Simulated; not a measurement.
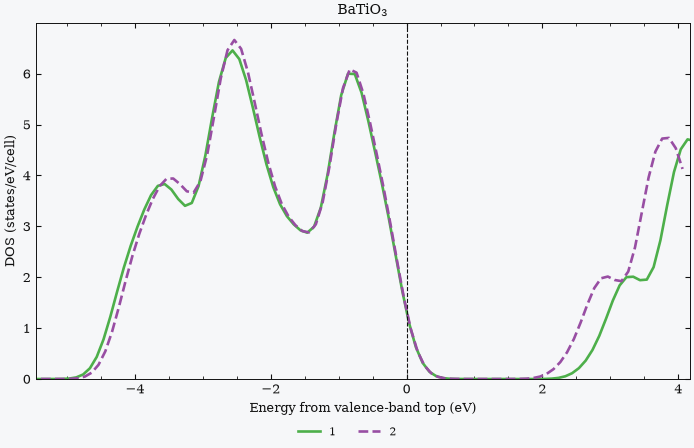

Total densities of states of BaTiO3, space group R3m, 5 atoms in the primitive cell, relaxed with r2SCAN, then under −2.18 % epitaxial xy strain (a = 5.556 Å, c = 7.044 Å (hexagonal axes)), by two methods on the same cell. The DOS curves are built from the levels of the k mesh with Gaussians 0.55 eV wide, which also blur the band edges; ripples of that width can come from the mesh. Each is counted from its own valence-band top.

Which curve is which? The methods: r2SCAN, PBE.

1 is r2SCAN; 2 is PBE. r2SCAN gives a gap of 2.68 eV and PBE gives a gap of 2.31 eV.

Settings. r2SCAN: built-in PAW set, no spin polarisation, no spin-orbit coupling, 6×6×6 k mesh, 500 eV cutoff, fixed occupations. PBE: built-in PAW set, no spin polarisation, no spin-orbit coupling, 6×6×6 k mesh, 420 eV cutoff, Fermi-Dirac smearing of 0.02 eV.

Gaps are the smallest over all k points computed. The cell is at 5 GPa in r2SCAN and 8 GPa in PBE. LDA, GGA and most meta-GGA functionals understate gaps. r2SCAN: the PAW data sets were made with another functional.

Wall time of the runs with 5 atoms in the input: PBE single point, 2.1 s; r2SCAN single point, 4.4 s. They ran on 4 threads of Arm Neoverse V1. Each time covers all that its run computed. The hosts were shared, so the times are rough. The program was a development build.
